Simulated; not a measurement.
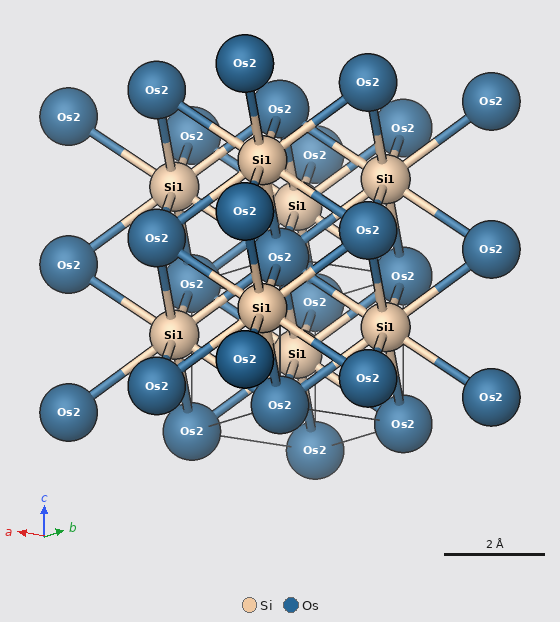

Figure 1. The input geometry of run 1 (ball-and-stick view of the cell of the calculation, repeated 2 × 2 × 2, seen at an oblique angle; atoms are numbered from 1 in the order of the input).

## Two runs on OsSi

System: OsSi (Pm-3m, 2 atoms in the cell).
Method of run 1: DFT LDA, scalar-relativistic, plane waves, PAW, no spin polarisation.

The structure derives from a Materials Project entry. Text and figures count atoms from 1; the logs count them from 0 in places.

The input, run 1:
```yaml
crystal:
  lattice:
    - [3.0608823591, 0.0, 0.0]
    - [0.0, 3.0608823591, 0.0]
    - [0.0, 0.0, 3.0608823591]
  atoms:
    - { symbol: Si, position: [0.5, 0.5, 0.5] }
    - { symbol: Os, position: [0.0, 0.0, 0.0] }
basis:
  ecutwfc: 420
kpoints:
  mp_grid: { grid: [14, 14, 14] }
hamiltonian:
  xc: lda
scf:
  occupations: { method: gaussian, width: 0.1 }
output:
  forces: true
  stress: true
  eigenvalues: true
```

Launched with:
```bash
dft run input.yaml --threads 1 --pin off --max-ram 1331MiB --backend cpu --events-out ev --progress --plain --runs-dir out
```

Hardware: 1 thread of an x86-64 CPU, shared host.

Output, shortened to warnings, some set-up lines, iterations and results (run 1):
```
Basis set: ecut = 420 eV, 587 PW (Γ)
Symmetry: 48 space group operations
k-points: 120 of 2744
Initial density: superposition of atomic densities (neutral atoms: chi_scale 0, normalization atom), corrected by the library's trained network
[...]
SCF iter   1: F=—  HF=-11727.501399 eV  |F-HF|=—  |Δ(HF+E_count)|=         —  Δρ=6.87e-3  dr2=1.45e-2  ethr=1.77e-3  ⟨swp⟩=5.0  Hψ=8557  notcnv=0
SCF iter   2: F=—  HF=-11727.497959 eV  |F-HF|=—  |Δ(HF+E_count)|=   3.44e-3  Δρ=2.87e-3  dr2=2.05e-3  ethr=7.24e-5  ⟨swp⟩=1.1  Hψ=2647  notcnv=0
SCF iter   3: F=—  HF=-11727.497474 eV  |F-HF|=—  |Δ(HF+E_count)|=   4.84e-4  Δρ=2.73e-4  dr2=7.84e-6  ethr=1.03e-5  ⟨swp⟩=2.1  Hψ=2153  notcnv=0
SCF iter   4: F=—  HF=-11727.497479 eV  |F-HF|=—  |Δ(HF+E_count)|=   4.97e-6  Δρ=4.46e-5  dr2=1.96e-7  ethr=3.92e-8  ⟨swp⟩=2.3  Hψ=2483  notcnv=0
SCF iter   5: F=-11727.497479 eV  HF=-11727.497479 eV  |F-HF|=1.55e-10  |Δ(HF+E_count)|=   2.10e-8  Δρ=3.90e-6  dr2=1.25e-9  ethr=9.82e-10  ⟨swp⟩=2.9  Hψ=2797  notcnv=0
SCF iter   6: F=-11727.497479 eV  HF=-11727.497479 eV  |F-HF|=1.82e-12  |Δ(HF+E_count)|=  1.36e-10  Δρ=6.97e-7  dr2=3.95e-11  ethr=6.24e-12  ⟨swp⟩=1.4  Hψ=4053  notcnv=0
SCF 1 converged in 6 iterations: F = -11727.497479 eV  dr2 = 3.95e-11
SCF converged after 6 iterations
Free energy (F): -11727.497479 eV
Harris-Foulkes:  -11727.497479 eV  (|F-HF|=1.82e-12)
Internal energy: -11727.496476 eV  (E = F + TS)
E sigma→0 (E₀):  -11727.496978 eV
Entropy (-TS):   -0.001004 eV (-0.502 meV/atom)
Fermi energy:    17.589507 eV
--- Per-component energies (eV) ---
  E_band       = -145.196010
  E_kinetic    = 605.028701
  E_local      = -1273.767531  (includes V_loc(G=0)·N_el)
  E_nonlocal   = 28.610914
  E_hartree    = 522.431665
  E_xc         = -320.207983
  E_vxc        = -331.554554  (∫ρ·V_xc dr)
  E_paw        = -9233.288339  (= ΣΔE_a)
  E_vpaw       = -218.376885  (= ΣTr[D̂ρ^β])
  E_aug_tail   = -0.000056  (compensation charges beyond the density's cutoff)
  E_ewald      = -2056.750910
  E_core_change = 0.447065  (= ΣΔE_core)
  E_smearing   = -0.001004  (= −TS)
  E_closure    = 0.000000  (closes the sum)
  Σ components = -11727.497479   (vs F -11727.497479, Δ=0.00e0)
--- Forces (eV/Å), atoms counted from 1 ---
  atom   1  Si     0.00000000    -0.00000000     0.00000000
  atom   2  Os    -0.00000000     0.00000000     0.00000000
  max |Σ_I F_I| component: 1.76e-30 eV/Å
--- Stress (GPa, compression-positive) ---
      -32.669533       0.000000       0.000000
        0.000000     -32.669533       0.000000
        0.000000       0.000000     -32.669533
  P = ⅓ Tr σ = -32.6695 GPa (-326.695 kbar)
```

The input of run 2 differs as follows (lines with − go, lines with + come):
```diff
-    - [3.0608823591, 0.0, 0.0]
-    - [0.0, 3.0608823591, 0.0]
-    - [0.0, 0.0, 3.0608823591]
+    - [2.847510744, 0.0, 0.0]
+    - [0.0, 2.847510744, 0.0]
+    - [0.0, 0.0, 2.847510744]
-  xc: lda
+  xc: pbesol
```

How does run 2 compare with run 1?

The total energies belong to different methods, so their difference says nothing on which is more stable or more accurate. The pressure goes from −32.67 to 34.36 GPa. The volume per atom goes from 14.34 to 11.54 Å³. The functional changes from LDA to PBEsol. The number of SCF iterations is the same. The plane waves at Γ go from 587 to 461.

Output, shortened to warnings, some set-up lines, iterations and results (run 2):
```
Basis set: ecut = 420 eV, 461 PW (Γ), exchange–correlation on 40×40×40 points (8 copies of the dense FFT grid, shifted against one another)
Symmetry: 48 space group operations
k-points: 120 of 2744
Initial density: superposition of atomic densities (neutral atoms: chi_scale 0, normalization atom), corrected by the library's trained network
[...]
SCF iter   1: F=—  HF=-11873.163550 eV  |F-HF|=—  |Δ(HF+E_count)|=         —  Δρ=9.45e-3  dr2=2.50e-2  ethr=1.77e-3  ⟨swp⟩=5.0  Hψ=8976  notcnv=0
SCF iter   2: F=—  HF=-11873.160078 eV  |F-HF|=—  |Δ(HF+E_count)|=   3.47e-3  Δρ=6.21e-3  dr2=1.17e-2  ethr=1.25e-4  ⟨swp⟩=1.0  Hψ=2640  notcnv=0
SCF iter   3: F=—  HF=-11873.157003 eV  |F-HF|=—  |Δ(HF+E_count)|=   3.07e-3  Δρ=4.61e-4  dr2=1.16e-5  ethr=5.83e-5  ⟨swp⟩=2.1  Hψ=2135  notcnv=0
SCF iter   4: F=—  HF=-11873.156962 eV  |F-HF|=—  |Δ(HF+E_count)|=   4.10e-5  Δρ=6.50e-5  dr2=2.67e-7  ethr=5.82e-8  ⟨swp⟩=2.6  Hψ=2875  notcnv=0
SCF iter   5: F=-11873.156962 eV  HF=-11873.156962 eV  |F-HF|=8.02e-10  |Δ(HF+E_count)|=   1.95e-7  Δρ=4.19e-6  dr2=1.39e-9  ethr=1.34e-9  ⟨swp⟩=2.9  Hψ=2800  notcnv=0
SCF iter   6: F=-11873.156962 eV  HF=-11873.156962 eV  |F-HF|=0.00e0  |Δ(HF+E_count)|=  3.57e-10  Δρ=2.72e-7  dr2=4.67e-12  ethr=6.97e-12  ⟨swp⟩=1.4  Hψ=4849  notcnv=0
SCF 1 converged in 6 iterations: F = -11873.156962 eV  dr2 = 4.67e-12
SCF converged after 6 iterations
Free energy (F): -11873.156962 eV
Harris-Foulkes:  -11873.156962 eV  (|F-HF|=0.00e0)
Internal energy: -11873.155698 eV  (E = F + TS)
E sigma→0 (E₀):  -11873.156330 eV
Entropy (-TS):   -0.001264 eV (-0.632 meV/atom)
Fermi energy:    23.160780 eV
--- Per-component energies (eV) ---
  E_band       = -51.747793
  E_kinetic    = 619.609246
  E_local      = -1062.326196  (includes V_loc(G=0)·N_el)
  E_nonlocal   = 27.016820
  E_hartree    = 459.805194
  E_xc         = -326.349742
  E_vxc        = -339.045764  (∫ρ·V_xc dr)
  E_paw        = -9380.321703  (= ΣΔE_a)
  E_vpaw       = -216.612249  (= ΣTr[D̂ρ^β])
  E_aug_tail   = -0.000040  (compensation charges beyond the density's cutoff)
  E_ewald      = -2210.868771
  E_core_change = 0.279494  (= ΣΔE_core)
  E_smearing   = -0.001264  (= −TS)
  E_closure    = -0.000000  (closes the sum)
  Σ components = -11873.156962   (vs F -11873.156962, Δ=0.00e0)
--- Forces (eV/Å), atoms counted from 1 ---
  atom   1  Si    -0.00000000     0.00000000     0.00000000
  atom   2  Os    -0.00000000     0.00000000     0.00000000
  max |Σ_I F_I| component: 2.14e-30 eV/Å
--- Stress (GPa, compression-positive) ---
       34.358441      -0.000000       0.000000
        0.000000      34.358441      -0.000000
        0.000000       0.000000      34.358441
  P = ⅓ Tr σ = 34.3584 GPa (343.584 kbar)
```

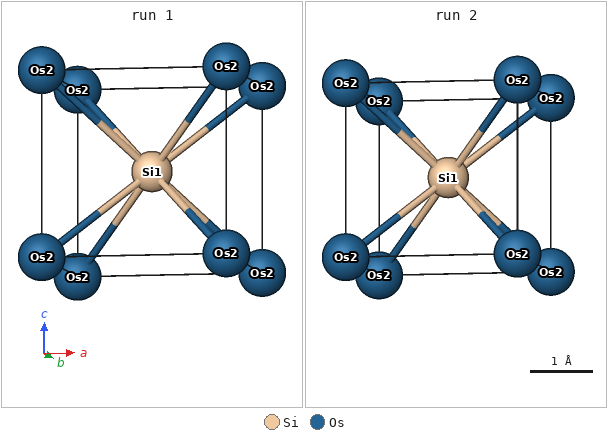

Figure 2. The two input geometries at one scale (ball-and-stick view of the cell of the calculation, seen at an oblique angle). No atom moves by more than 0.005 Å relative to the cell. Cell: a = b = c 3.061 → 2.848 Å (−7.0 %). Volume −19.5 %. Among the contacts that change: Si1–Os2 2.651 → 2.466 Å.

The two runs side by side:

| quantity | run 1 | run 2 |
| --- | --- | --- |
| outcome | converged | converged |
| free energy per atom (eV) | −5863.7487 | −5936.5785 |
| energy per atom, smearing taken to zero (eV) | −5863.7485 | −5936.5782 |
| gap on the mesh (eV) | 0.00 | 0.00 |
| pressure (GPa) | −32.67 | 34.36 |
| volume per atom (Å³) | 14.34 | 11.54 |
| largest force (eV/Å) | 0.000 | 0.000 |
| SCF iterations | 6 | 6 |
| irreducible k-points | 120 | 120 |
| plane waves at Γ | 587 | 461 |
| wall time (shared host) | 6.7 s | 5 s |

For both runs: Spin–orbit coupling is left out, which matters for Os. For run 1: The cell is under a tension of 33 GPa at this level, so it is not at its volume of zero pressure. For run 2: The cell is under a pressure of 34 GPa at this level, so it is not at its volume of zero pressure.
